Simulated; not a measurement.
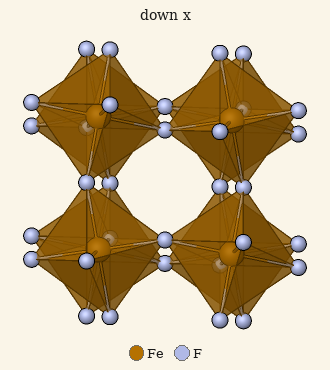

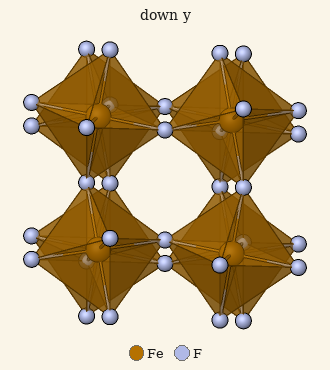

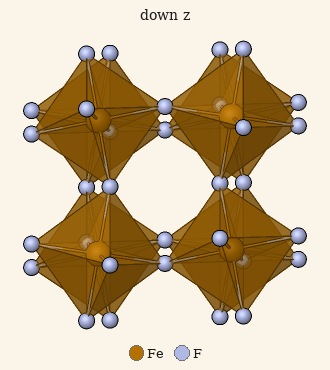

Blocks of 2 × 2 × 2 octahedra, seen down the three pseudocubic axes x, y and z (centre-to-centre directions).

FeF₃ (space group R-3c, No. 167). Coordinates: the input geometry of an electronic-structure calculation (not necessarily at equilibrium).

> Which atoms centre the octahedra, which link them, and which fill the cavities?

Fe at the centres, F at the shared corners, nothing in the cavities: a perovskite-type framework of corner-sharing octahedra with the large cavities empty (ReO3 type).

> How are the octahedra tilted about each axis, and what is the Glazer symbol?

About x: out of phase, 9.8°; about y: out of phase, 9.8°; about z: out of phase, 9.8°. Glazer symbol a⁻a⁻a⁻ (angles are the components of the best-fitting rigid rotation, averaged over the octahedra).

> What are the Fe–F–Fe angles?

Along x: 152.5°; along y: 152.5°; along z: 152.5°.

Timing: the run behind this (8 atoms in its input) took 18 s on 2 threads (processor not recorded). The program was a development build.
